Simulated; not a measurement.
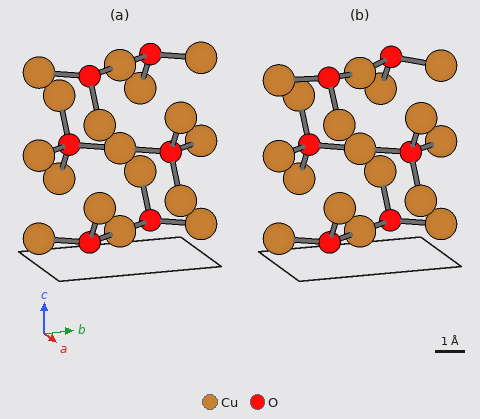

The structure of a slab of composition Cu$_{5}$O$_{3}$ (cut from the Pn-3m phase) before (left) and after (right) a constrained relaxation, at one scale.

The picture is a ball-and-stick view of the cell of the calculation, outlined in the plane, without the vacuum (origin shifted), seen slightly off an axis.

Case: clean slab, lower half held. The slab is the (1 1 0) face of Cu2O. 6 atoms are held fixed.

Level of theory: DFT PBEsol, scalar-relativistic, plane waves, PAW. (plane-wave cutoff 420 eV; k-point mesh 7 × 5 × 1; occupations gaussian; smearing width 0.05 eV; no spin polarisation; dipole correction; atoms relaxed in a fixed cell; force threshold 0.03 eV/Å; at most 70 steps)

Q: What changed between the two?

A: After 3 geometry steps the energy has fallen by 0.234 eV per cell of the calculation. The largest force component left free by the constraints goes from 0.65 to 0.026 eV/Å. The largest moves, 0.28 Å, are those of Cu atoms. Largest moves by element: Cu 0.28 Å, O 0.11 Å. The lattice vectors keep their values. Some distances before and after: Cu–O 1.828 → 1.794 Å, Cu–O 1.828 → 1.844 Å, Cu–O 1.828 → 1.822 Å. Bond angles that change, for instance: O–Cu–O 180.0° → 167.0°, Cu–O–Cu 109.5° → 104.0°, Cu–O–Cu 109.5° → 112.7°. The run took 4 min on 4 threads of Intel(R) Xeon(R) Processor @ 2.50GHz (Skylake/Cascade Lake), on a shared host, peak memory 2 GiB.
